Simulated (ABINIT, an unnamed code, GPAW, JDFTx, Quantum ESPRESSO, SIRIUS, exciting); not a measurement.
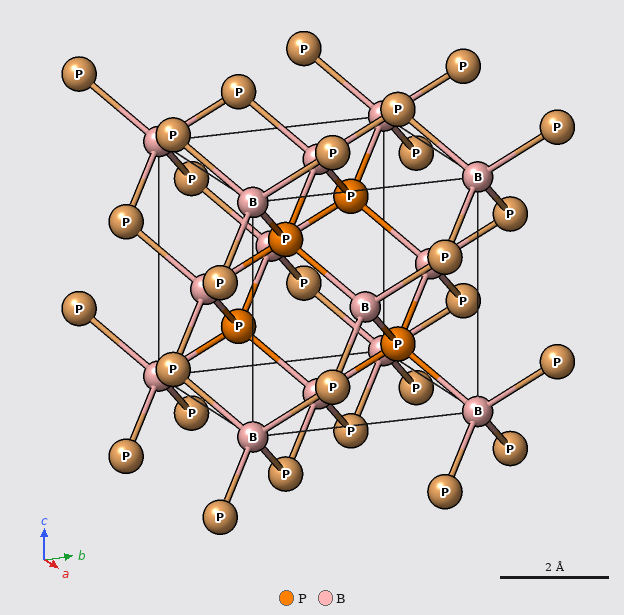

BP, zinc blende type, space group F-43m (No. 216), a = 4.538 Å, b = 4.538 Å, c = 4.538 Å, α = 90.00°, β = 90.00°, γ = 90.00° (11.68 Å³/atom). Ball-and-stick representation of a periodic structure, projected slightly off an axis. The frame is the conventional unit cell; atoms at its boundary are shown with their periodic copies. The first bonded neighbours in the surrounding cells are also shown, in fainter colours. The cell is a structure as deposited in the Crystallography Open Database.

The cell was scaled uniformly, at fixed shape and fractional positions, in eight programs or potential sets. Alike in all runs: functional PBE; k mesh 10 × 10 × 10 on the run's cell of 2 atoms; occupations fermi-dirac, width 0.05 eV; no spin polarisation; no spin-orbit coupling.

Energies from the unnamed code (unnamed-code PAW soft_1):

| volume (Å³/atom) | E − E(lowest point) (meV/atom) |
| --- | --- |
| 10.981 | 28.96 |
| 11.214 | 13.61 |
| 11.448 | 4.14 |
| 11.682 | 0.00 |
| 11.915 | 0.73 |
| 12.149 | 5.85 |
| 12.383 | 14.99 |

Question: What equilibrium volume and bulk modulus do these points give?

Answer: V0 = 11.76 Å³/atom (a0 = 4.548 Å), B0 = 162 GPa and B0′ = 3.8. V0 lies 0.7 % above the volume of the cell as given.

The same fit in all programs:

| program | V0 (Å³/atom) | a0 (Å) | B0 (GPa) | B0′ |
| --- | --- | --- | --- | --- |
| unnamed code (unnamed-code PAW soft_1) | 11.76 | 4.548 | 162 | 3.8 |
| SIRIUS (PseudoDojo 0.4.1 standard) | ? | ? | ? | ? |
| exciting (all-electron) | 11.76 | 4.548 | 162 | 3.8 |
| ABINIT (JTH PAW PBE v2.0) | 11.77 | 4.549 | 162 | 3.8 |
| unnamed-code LAPW (all-electron) | 11.76 | 4.548 | 162 | 3.8 |
| JDFTx (PseudoDojo 0.5 standard) | 11.75 | 4.547 | 161 | 3.8 |
| GPAW (PAW data 1.2.1) | 11.79 | 4.552 | 162 | 3.8 |
| Quantum ESPRESSO (SSSP 1.3 efficiency) | 11.76 | 4.549 | 162 | 3.8 |

Question: Estimate the row of SIRIUS (PseudoDojo 0.4.1 standard).

Answer: V0 = 11.75 Å³/atom, a0 = 4.547 Å, B0 = 161 GPa and B0′ = 3.8. The other rows span 11.75 to 11.79 Å³/atom and 161 to 162 GPa.

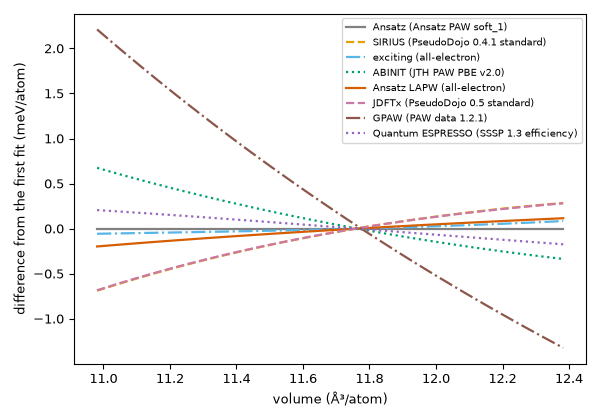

Each fitted curve, counted from its own minimum, less that of the unnamed code (unnamed-code PAW soft_1). With one functional throughout, the spread comes from potentials, basis sets and numerical settings; B0′ is uncertain by a few tenths over so narrow a range.

Wall-clock times with 2 atoms in the input, where recorded: PBE equation of state in the unnamed code (2 runs), 6.4 to 44 s each. They ran on one thread. The times give a sense of scale. The hosts were shared with other jobs. The unnamed code was a development build. The version of Quantum ESPRESSO was 7.5.
